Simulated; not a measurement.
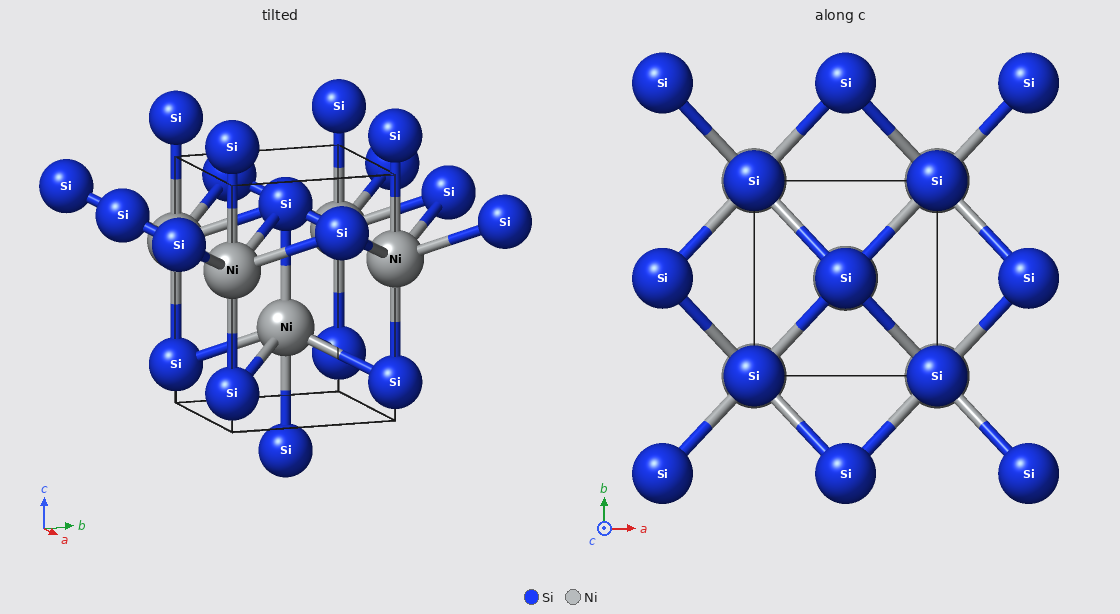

View slightly off an axis and along the c axis, drawn as a ball-and-stick model. The parallelepiped is the conventional unit cell. Some neighbours outside the box are added. Cell: a = 3.06 Å, b = 3.26 Å, c = 4.71 Å, α = 90.00°, β = 90.00°, γ = 90.00°.

The model was built from a structure as deposited in the Crystallography Open Database. Earlier steps of the study may have refined or changed the cell and positions. It was run through an electronic-structure code as a DFT input.

What is this?

Chemical formula SiNi. Space group: Pmmn (No. 59). Lattice: primitive orthorhombic. The cell has 4 atoms, namely 2 Si, 2 Ni. Each Si atom is coordinated by six Ni at about 2.4 Å. Around each Ni lie six Si at about 2.4 Å. Not all metal-metal contacts are counted. The bonds build a three-dimensional framework.

Computational set-up: unnamed code, DFT PBEsol, scalar-relativistic, plane waves, PAW, E_cut = 420 eV, a 14×12×10 grid in reciprocal space, Gaussian smearing of 0.1 eV, no spin polarisation (a spin-restricted run, not always the ground state).

Is the electronic structure metallic or gapped?

A metal: bands cross the Fermi level.

State the Bader charges by element.

Si +0.41 e; Ni -0.41 e.

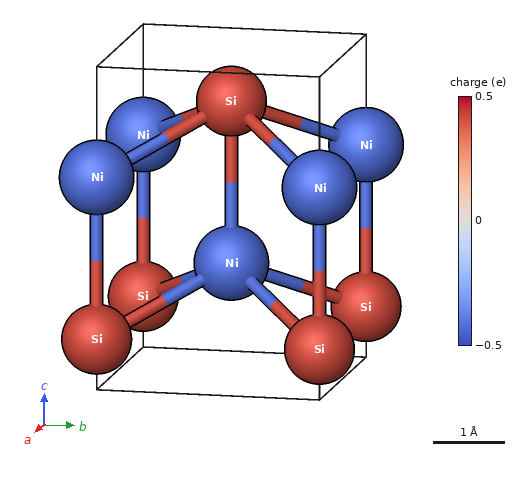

The atoms coloured by those charges. The run's cell of 4 atoms is drawn.

Is the structure in equilibrium?

No. The largest force is 0.11 eV/Å, on Si. The pressure is -6.2 GPa, so the cell would contract.

The PBEsol single point behind this (4 atoms in its input) took 1.9 min of wall time on one thread of Arm Neoverse V2. Launch command: `dft run input.yaml --threads 1 --pin off --max-ram 2560MiB --backend cpu --events-out ev --progress --plain --runs-dir out`. The host was shared, so the time is rough. The program was a development build.
